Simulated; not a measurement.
Read the following structure.

```
Rh
1.0
    -2.20938   -1.35805   -0.74695
     2.21801   -2.71611   -1.51948
    -0.01726    0.00000    4.53286
Rh
3
Direct
  0.00000 0.00000 0.00000
  0.66667 0.66667 0.33333
  0.33333 0.33333 0.66667
```

> Characterise the structure given above.

The element is rhodium. Strictly the space group is C2/m (No. 12, within 0.01 Å). It is a distorted form of a face-centred cubic structure, space group Fm-3m (No. 225) within 0.25 Å: face-centred cubic (Cu type). The cell holds three atoms. The neighbours of Rh are twelve Rh in a cuboctahedral arrangement at 2.64 to 2.72 Å. The bonds build a three-dimensional framework.

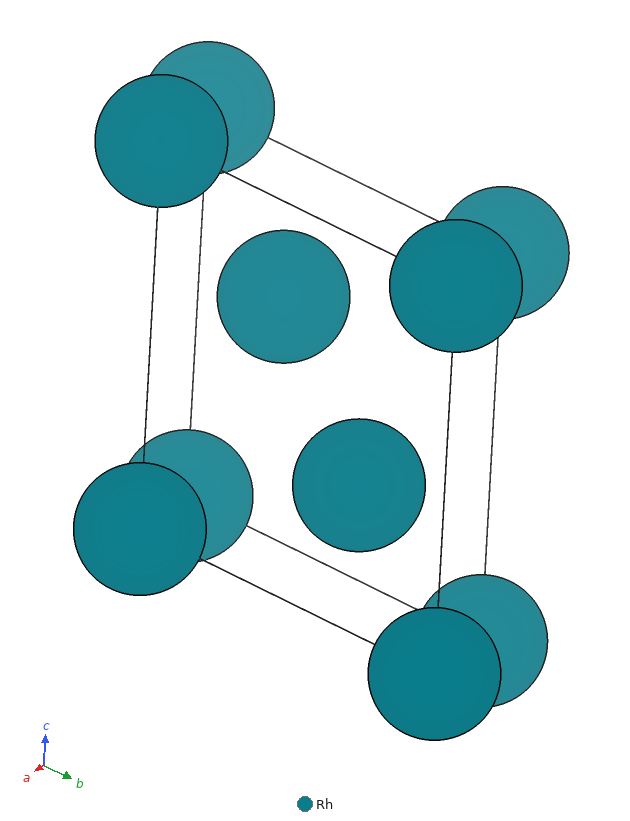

Crystal structure, spheres-only style, seen slightly off an axis. The edges of the unit cell are marked.

The cell started as a structure based on an entry of the Materials Project. It was relaxed with DFT LDA, scalar-relativistic, plane waves, PAW under a constraint or pressure on the cell, so some stress remains.

At this level of theory the cell isn't at rest (stretched, at -8 GPa), so its distances can differ from those at equilibrium, the more so the softer the solid.

Timing: the LDA cell relaxation behind this (3 atoms in its input) took 39 s of wall time on 8 threads of AMD EPYC 7R43 (Zen 3), with a peak memory of 0.86 GiB. The command was `dft run input.yaml --threads 8 --pin off --max-ram 20480MiB --backend cpu --events-out ev --progress --plain --runs-dir out`. The host was shared, and the program was a development build.
